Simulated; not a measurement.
## Single-point calculation, with input and output: InRh

System: InRh (Pm-3m, 2 atoms in the cell).
Method: DFT, LDA, all-electron LAPW, Dirac equation with spin-orbit coupling; levels and slopes on a fine mesh, independent-particle optical spectra.

The structure derives from an entry of the Crystallography Open Database. It belongs to a series of runs on one base structure; here: spin-orbit coupling on. Figures and captions count atoms from 1; the log counts them from 0 in places.

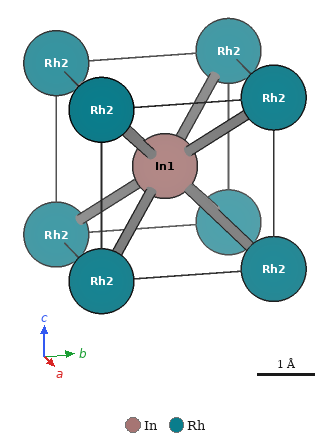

The structure as given in the input (ball-and-stick view of the cell of the calculation, seen slightly off an axis; atoms are numbered from 1 in the order of the input). An atom can appear more than once, as a periodic image.

The input
```yaml
crystal:
  lattice:
    - [3.16058513115, 0.0, 0.0]
    - [0.0, 3.16058513115, 0.0]
    - [0.0, 0.0, 3.16058513115]
  atoms:
    - { symbol: In, position: [0.5, 0.5, 0.5] }
    - { symbol: Rh, position: [0.0, 0.0, 0.0] }
kpoints:
  mp_grid: { grid: [12, 12, 12] }
scf:
  occupations: { method: fermi_dirac, width: 0.08 }
hamiltonian:
  xc: lda
  pseudopotentials: { kind: all_electron, lapw: { basis_error: 0.001 } }
magnetization:
  noncollinear: true
  spin_orbit: true
output:
  forces: true
  stress: true
  eigenvalues: true
  eigenstates:
    nscf_kmesh: { grid: [14, 14, 14] }
    de_dk: true
    e_range: [-14, 14]
  optics:
    e_range: [0, 25]
    de: 0.2
    sigma: 0.15
    bands: { spectra_wanted_up_to: 25 }
    nscf_kmesh: { grid: [14, 14, 14] }
    drude_damping: 0.1
checkpoint:
  write: ck
  write_wavefunctions: false
```

Machine: 1 thread of Arm Neoverse V2, 24 GiB of memory available, shared host.

Launch command:
```bash
dft run input.yaml --threads 1 --pin off --max-ram 3072MiB --backend cpu --events-out ev --progress --plain --runs-dir out
```

What the program printed
```
LAPW: plane waves up to 8.409 Å⁻¹, error target 1.0e-3 eV per atom; Dirac's equation on spinors; Rh in spheres of 1.360 Å, 27 of its electrons in bands; In in spheres of 1.377 Å, 21 of its electrons in bands (how accurate: hamiltonian.pseudopotentials.lapw.basis_error, Limitations)
Engine: dft, aarch64-unknown-linux-gnu
Pseudopotentials: kind: all_electron
Pseudopotential: In, LAPW, valence charge 21, lapw/all_electron/dirac/gaussian/In, Dirac's equation, gaussian nucleus
Pseudopotential: Rh, LAPW, valence charge 27, lapw/all_electron/dirac/gaussian/Rh, Dirac's equation, gaussian nucleus
Functional definition: SPW92
  exchange = slater_x
  correlation = pw_c
non-collinear run that drives no moment, with spin-orbit: no starting moment large enough to seed its density (crystal.atoms[].spin), no starting occupations that ask for one, no magnetisation constraint and no magnetic field, so the semilocal B_xc is pinned to zero
Crystal: 2 atoms, lattice volume = 31.572 Å³
Basis set: ecut = 269.3932272827309 eV, 305 PW (Γ), exchange–correlation at level 2
Bands: 58, of which v1, the nominal top of the filled ones, is band 48 counted from 1 (47 counted from 0)
Symmetry: 48 space group operations + 48 with time reversal
Magnetic group: BNS 221.93 (UNI 1595), of the structure as read, at distance tolerance 3.2e-5 Å
k-points: 84 of 1728
Non-local potential: In, projectors of the file, none
Non-local potential: Rh, projectors of the file, none
Initial density: superposition of atomic densities (chi_scale 0.1, normalization cell, long waves kept (reshape's long-wave potential 0.00 eV rms))
Initial wavefunctions: plane waves of lowest kinetic energy (no species holds an atomic orbital)
Functional: x = slater, c = lda
iter 1 solved again at ethr=2.38e-4 eV; its pass at ethr=1.00e-1 eV (dr2=1.14e-1 eV) is discarded
SCF iter   1: F=—  HF=-290037.738206 eV  |F-HF|=—  |Δ(HF+E_count)|=         —  Δρ=2.18e-2  dr2=1.15e-1  dr2_m=0.00e0 (ungated)  ethr=2.38e-4  |M|=0.00e0 ∫|m|=0.00e0 μB  β_m=0.30  ⟨swp⟩=3.1  Hψ=33118  notcnv=0
preconditioner: auto → Kerker (q_TF=auto, 2.926 Å⁻¹)  [metal: Δε(μ)=0.032 eV  Ē_g=14.598 eV  σ=0.080 eV  W_gap=0.10  n_scr=18 (ndim 8)  ℏωp=31.0 eV  f_vac=0.000  D(μ)=1.08/eV (n_scr^D=6)]
spin=Noncollinear: Kerker preconditioning applied to the charge; magnetization (m_x, m_y, m_z) channels mix plain (no charge-response kernel on spin).
SCF iter   2: F=—  HF=-290037.532291 eV  |F-HF|=—  |Δ(HF+E_count)|=   2.06e-1  Δρ=1.72e-2  dr2=1.44e-1  dr2_m=0.00e0 (ungated)  ethr=2.38e-4  |M|=0.00e0 ∫|m|=0.00e0 μB  β_m=0.36  ⟨swp⟩=2.0  Hψ=14178  notcnv=0
SCF iter   3: F=—  HF=-290037.478030 eV  |F-HF|=—  |Δ(HF+E_count)|=   5.43e-2  Δρ=1.22e-2  dr2=7.15e-2  dr2_m=0.00e0 (ungated)  ethr=2.38e-4  |M|=0.00e0 ∫|m|=0.00e0 μB  β_m=0.53  ⟨swp⟩=2.0  Hψ=13952  notcnv=0
SCF iter   4: F=—  HF=-290037.450474 eV  |F-HF|=—  |Δ(HF+E_count)|=   2.76e-2  Δρ=6.96e-3  dr2=3.00e-2  dr2_m=0.00e0 (ungated)  ethr=1.49e-4  |M|=0.00e0 ∫|m|=0.00e0 μB  β_m=0.59  ⟨swp⟩=2.0  Hψ=13304  notcnv=0
SCF iter   5: F=—  HF=-290037.443077 eV  |F-HF|=—  |Δ(HF+E_count)|=         —  Δρ=2.70e-3  dr2=4.05e-3  dr2_m=0.00e0 (ungated)  ethr=6.24e-5  |M|=0.00e0 ∫|m|=0.00e0 μB  β_m=0.79  ⟨swp⟩=2.0  Hψ=13936  notcnv=0
the basis was enlarged: its passes take 525.4 KiB over the memory plan, 1 of 1 planned eigensolver slots
iter 6 solved again at ethr=1.87e-7 eV; its pass at ethr=8.44e-6 eV (dr2=8.98e-5 eV) is discarded
SCF iter   6: F=—  HF=-290037.442671 eV  |F-HF|=—  |Δ(HF+E_count)|=   4.06e-4  Δρ=5.24e-4  dr2=8.97e-5  dr2_m=0.00e0 (ungated)  ethr=1.87e-7  |M|=0.00e0 ∫|m|=0.00e0 μB  β_m=0.82  ⟨swp⟩=2.0  Hψ=23994  notcnv=0
SCF iter   7: F=—  HF=-290037.442673 eV  |F-HF|=—  |Δ(HF+E_count)|=   2.01e-6  Δρ=2.50e-4  dr2=2.26e-5  dr2_m=0.00e0 (ungated)  ethr=1.87e-7  |M|=0.00e0 ∫|m|=0.00e0 μB  β_m=0.91  ⟨swp⟩=2.0  Hψ=14010  notcnv=0
SCF iter   8: F=—  HF=-290037.442668 eV  |F-HF|=—  |Δ(HF+E_count)|=   5.55e-6  Δρ=3.98e-5  dr2=4.75e-7  dr2_m=0.00e0 (ungated)  ethr=4.71e-8  |M|=0.00e0 ∫|m|=0.00e0 μB  β_m=0.96  ⟨swp⟩=2.0  Hψ=14010  notcnv=0
SCF iter   9: F=—  HF=-290037.442668 eV  |F-HF|=—  |Δ(HF+E_count)|=   2.23e-8  Δρ=1.51e-5  dr2=7.27e-8  dr2_m=0.00e0 (ungated)  ethr=9.90e-10  |M|=0.00e0 ∫|m|=0.00e0 μB  β_m=0.98  ⟨swp⟩=2.0  Hψ=14010  notcnv=0
SCF iter  10: F=—  HF=-290037.442668 eV  |F-HF|=—  |Δ(HF+E_count)|=   6.11e-9  Δρ=4.84e-6  dr2=9.13e-9  dr2_m=0.00e0 (ungated)  ethr=1.51e-10  |M|=0.00e0 ∫|m|=0.00e0 μB  β_m=0.92  ⟨swp⟩=2.0  Hψ=14010  notcnv=0
SCF iter  11: F=—  HF=-290037.442668 eV  |F-HF|=—  |Δ(HF+E_count)|=   3.96e-9  Δρ=1.28e-6  dr2=4.66e-10  dr2_m=0.00e0 (ungated)  ethr=1.90e-11  |M|=0.00e0 ∫|m|=0.00e0 μB  β_m=0.78  ⟨swp⟩=2.0  Hψ=14010  notcnv=0
SCF iter  12: F=—  HF=-290037.442668 eV  |F-HF|=—  |Δ(HF+E_count)|=  7.57e-10  Δρ=9.94e-7  dr2=2.37e-10  dr2_m=0.00e0 (ungated)  ethr=1.03e-11 (applied; sched 1.00e-12)  |M|=0.00e0 ∫|m|=0.00e0 μB  β_m=0.83  ⟨swp⟩=2.0  Hψ=14010  notcnv=0
SCF iter  13: F=—  HF=-290037.442668 eV  |F-HF|=—  |Δ(HF+E_count)|=  1.16e-10  Δρ=3.38e-7  dr2=3.29e-11  dr2_m=0.00e0 (ungated)  ethr=1.03e-11 (applied; sched 1.00e-12)  |M|=0.00e0 ∫|m|=0.00e0 μB  β_m=0.86  ⟨swp⟩=2.0  Hψ=14010  notcnv=0
SCF iter  14: F=-290037.442668 eV  HF=-290037.442668 eV  |F-HF|=5.82e-11  |Δ(HF+E_count)|=  1.16e-10  Δρ=8.02e-8  dr2=2.35e-12  dr2_m=0.00e0 (ungated)  ethr=1.03e-11 (applied; sched 1.00e-12)  |M|=0.00e0 ∫|m|=0.00e0 μB  ⟨swp⟩=2.0  Hψ=14010  notcnv=0
SCF 1 converged in 14 iterations: F = -290037.442668 eV  dr2 = 2.35e-12
```

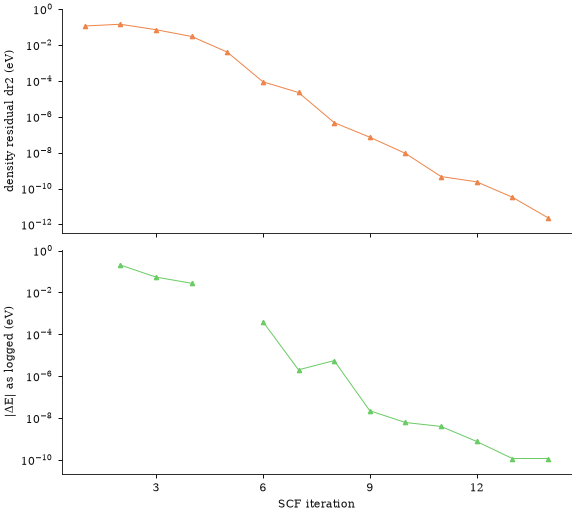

Convergence of the self-consistent field: density residual dr2 and size of the energy change against the SCF iteration. The residual falls almost steadily, with no more than small rises.

```
NSCF: frozen V_eff on 120 k-points
NSCF: frozen V_eff on 120 k-points
SCF converged after 14 iterations
Magnetization: |M| = 0.0000 μB,  M = (+0.0000, +0.0000, +0.0000) μB
Absolute magnetization: 0.0000 μB (∫|m|)
  site 0: m = (+0.0000, +0.0000, +0.0000) μB, |m| = 0.0000 μB  (R = 1.38 Å)
  site 1: m = (+0.0000, +0.0000, +0.0000) μB, |m| = 0.0000 μB  (R = 1.36 Å)
Free energy (F): -290037.442668 eV
Harris-Foulkes:  -290037.442668 eV  (|F-HF|=5.82e-11)
Internal energy: -290037.418899 eV  (E = F + TS)
E sigma→0 (E₀):  -290037.430783 eV
Entropy (-TS):   -0.023769 eV (-11.884 meV/atom)
Fermi energy:    22.324145 eV
--- Per-component energies (eV) ---
  E_band       = -3187.119400
  E_kinetic    = 303592.167778
  E_xc         = -7872.636186
  E_electrostatic = -585756.950491  (all electrons and nuclei)
  E_smearing   = -0.023769  (= −TS)
  E_closure    = 0.000000  (closes the sum)
  E_atoms      = -290024.569868  (free atoms, spherical and without spin; not in F)
  Σ components = -290037.442668   (vs F -290037.442668, Δ=0.00e0)
  Basis errors (estimates in eV, not in F): energy 2.7e-4 per atom: plane waves 2.4e-4 (1.2e-4 summed), levels above the bands 1.7e-35, relativity 4.8e-9, radial functions 3.6e-5, core shells 2.4e-7; eigenvalues (radial functions only) 2.4e-6; not estimated: angular momenta, meshes, grids; target (lapw.basis_error) 1.0e-3; muffin-tin radii Rh 1.360 Å, In 1.377 Å
--- Forces (eV/Å), atoms counted from 1 ---
  atom   1  In     0.00000000     0.00000000     0.00000000
  atom   2  Rh     0.00000000    -0.00000000     0.00000000
  max |Σ_I F_I| component: 4.34e-30 eV/Å
--- Stress (GPa, compression-positive) ---
        0.068162       0.000000       0.000000
        0.000000       0.068162       0.000000
        0.000000       0.000000       0.068162
  P = ⅓ Tr σ = 0.0682 GPa (0.682 kbar)
--- Band table (eV; the first three rows and the last of 84) ---
  k-point 0: bands = ["-276.9845", "-276.9845", "-276.9845", "-276.9845", "-272.0814", "-272.0814", "-272.0814", "-272.0814", "-272.0698", "-272.0698", "-92.7706", "-92.7706", "-56.0583", "-56.0583", "-55.7575", "-55.7575", "-49.3319", "-49.3319", "-49.3319", "-49.3319", "-26.4775", "-26.4775", "-22.5193", "-22.5193", "-22.5193", "-22.5193", "7.0386", "7.0386", "7.0386", "7.0386", "7.9399", "7.9399", "7.9399", "7.9399", "8.2028", "8.2028", "11.5293", "11.5293", "18.7593", "18.7593", "18.7593", "18.7593", "20.9690", "20.9690", "20.9690", "20.9690", "21.2280", "21.2280", "26.3400", "26.3400", "27.1769", "27.1769", "27.1769", "27.1769", "33.6149", "33.6149", "34.4612", "34.4612"]
  k-point 1: bands = ["-276.9845", "-276.9845", "-276.9845", "-276.9845", "-272.0814", "-272.0814", "-272.0814", "-272.0814", "-272.0698", "-272.0698", "-92.7705", "-92.7705", "-56.0585", "-56.0585", "-55.7571", "-55.7571", "-49.3324", "-49.3324", "-49.3319", "-49.3319", "-26.4787", "-26.4787", "-22.5232", "-22.5232", "-22.5189", "-22.5189", "7.0426", "7.0426", "7.0583", "7.0583", "7.9414", "7.9414", "7.9434", "7.9434", "8.1979", "8.1979", "11.6519", "11.6519", "18.7558", "18.7558", "18.7775", "18.7775", "20.8258", "20.8258", "20.9036", "20.9036", "21.1463", "21.1463", "26.0621", "26.0621", "27.0539", "27.0539", "27.4654", "27.4654", "33.8783", "33.8783", "34.3183", "34.3183"]
  k-point 2: bands = ["-276.9845", "-276.9845", "-276.9845", "-276.9845", "-272.0814", "-272.0814", "-272.0814", "-272.0814", "-272.0698", "-272.0698", "-92.7705", "-92.7705", "-56.0593", "-56.0593", "-55.7559", "-55.7559", "-49.3336", "-49.3336", "-49.3317", "-49.3317", "-26.4820", "-26.4820", "-22.5336", "-22.5336", "-22.5179", "-22.5179", "7.0532", "7.0532", "7.1078", "7.1078", "7.9448", "7.9448", "7.9573", "7.9573", "8.1859", "8.1859", "12.0184", "12.0184", "18.7461", "18.7461", "18.7827", "18.7827", "20.4801", "20.4801", "20.6351", "20.6351", "21.0544", "21.0544", "24.7783", "24.7783", "27.7217", "27.7217", "28.2523", "28.2523", "33.8942", "33.8942", "33.9487", "33.9487"]
  k-point 83: bands = ["-276.9845", "-276.9845", "-276.9845", "-276.9845", "-272.0814", "-272.0814", "-272.0814", "-272.0814", "-272.0698", "-272.0698", "-92.7694", "-92.7694", "-56.0639", "-56.0639", "-55.7442", "-55.7442", "-49.3410", "-49.3410", "-49.3410", "-49.3410", "-26.5275", "-26.5275", "-22.5897", "-22.5897", "-22.5897", "-22.5897", "7.1671", "7.1671", "7.1671", "7.1671", "7.8198", "7.8198", "8.3362", "8.3362", "8.3362", "8.3362", "17.2363", "17.2363", "17.3202", "17.3202", "17.3202", "17.3202", "21.8360", "21.8360", "21.8360", "21.8360", "22.5596", "22.5596", "26.4587", "26.4587", "26.8657", "26.8657", "26.8657", "26.8657", "28.0208", "28.0208", "28.2749", "28.2749"]
--- Fermi surface from the table of eigenstates, both spin states counted (twice the sheets' area in a run without spin) ---
  How far the three rows differ hints at the mesh's error and does not bound it.
  reading                E - E_F (eV)   area (Å⁻²)  resistivity times mean free path along x, y, z (Ω·m²), under one mean free path over the surface
  by tetrahedra                0.0654       28.312  1.0798e-15  1.0798e-15  1.0798e-15
  by the states' slopes        0.0378       26.158  1.1687e-15  1.1687e-15  1.1687e-15
  on every second point        0.1172       25.705  1.1893e-15  1.1893e-15  1.1893e-15
```

Summary

- outcome: converged
- space group (tolerance 0.01 Å): Pm-3m (221)
- electrons in bands (core shells apart): 48
- free energy: −290037.4427 eV
- Fermi energy: 22.324 eV
- net moment of the cell: 0.00 μB
- integrated absolute moment: 0.00 μB
- pressure: 0.07 GPa
- largest force (length of the vector): under 0.001 eV/Å
- wall time: 12 min
- peak memory: 0.93 GiB

Remarks

Warnings of the run: the optical spectrum is taken on partly filled bands.
